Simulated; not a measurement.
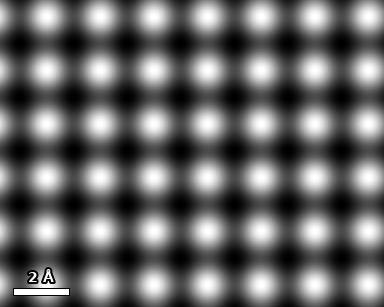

Dark-field STEM-like image of Ni. Simulated incoherent Z contrast: every atom adds Z^1.7 spread by a probe of 1.30 Å full width; channelling and multiple scattering are left out. The probe carries 15 % of its weight in a tail 2.5 times as wide.

Question: Give the net of the columns and its spacings.

Answer: The pattern repeats on a square net with a repeat of 2.0 Å.

Question: What is the plane group of the image?

Answer: p4mm: fourfold points with mirror lines through them along the axes and the diagonals.

Question: How many columns does the smallest repeating cell hold, and how many levels of brightness?

Answer: 1 column in the primitive cell of 3.8 Å², all of one brightness.

The crystal is Ni (Im-3m, No. 229) seen along [001]. Structure used: the geometry relaxed with DFT r2SCAN, scalar-relativistic, plane waves, PAW.

Timing: the r2SCAN cell relaxation behind this took 2.2 min of wall time on one thread (processor not recorded). The program was a development build.
